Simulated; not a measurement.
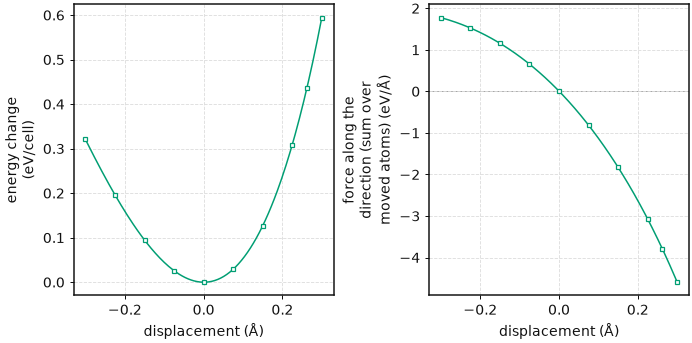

The picture above shows the energy change and force along the direction (sum over moved atoms) against displacement for AlGaAs₂, space group R3m (No. 160).

Starting cell:
```xyz
4
Lattice="2.0057 1.1580 6.5459 -2.0057 1.1580 6.5459 0.0000 -2.3159 6.5459" Properties=species:S:1:pos:R:3 pbc="T T T"
Al    0.0000    0.0000   19.6329
Ga    0.0000    0.0000    9.8213
As    0.0000    0.0000    2.4516
As    0.0000    0.0000   12.2788
```

Method: one atom of a crystal moved along a line, all else fixed, by plane-wave density functional theory with PAW datasets, free energies less that of the undisturbed cell; scalar-relativistic. Level: r2SCAN, no spin polarisation.

| setting | value |
| --- | --- |
| wave cutoff | 500 eV |
| k mesh | 12×12×12 |
| occupations | Gaussian |
| smearing width | 0.05 eV |
| k shift | (0, 0, 0) (mesh steps) |
| start | as given |
| moved atom | 1 |
| direction | (0, −0.9442, −0.3295) (Cartesian unit vector) |

> Is the given structure stable along this path?

Yes: the energy rises on both sides of the starting structure, which is therefore a minimum along this path.

> How does the force along the direction (sum over moved atoms) vary with displacement?

It falls from 1.78 eV/Å at displacement −0.3000 Å to −4.59 eV/Å at 0.3000 Å, and changes sign near 0.001 Å.

Note: reference crystal is not relaxed.

The computed values:

```
displacement (Å)  energy change (eV/cell)  force along the direction (sum over moved atoms) (eV/Å)
         -0.3000                   0.3208                                                     1.78
         -0.2250                   0.1963                                                     1.53
         -0.1500                   0.0948                                                     1.16
         -0.0750                   0.0259                                                     0.66
          0.0000                   0.0000                                                     0.01
          0.0750                   0.0291                                                    -0.81
          0.1500                   0.1268                                                    -1.83
          0.2250                   0.3089                                                    -3.07
          0.2625                   0.4374                                                    -3.79
          0.3000                   0.5944                                                    -4.59
```

Cost: 10 of the runs behind this (r2SCAN single point; inputs of 4 atoms) took 2 to 6.5 min of wall time each (median 2 min), on 1 to 2 threads of AMD EPYC (Zen 3) or Arm Neoverse V1. Launch command of the longest: `dft run input.yaml --threads 1 --pin off --max-ram 2560MiB --backend cpu --events-out ev --progress --plain --runs-dir out`. The hosts were shared with other jobs. The program was a development build.
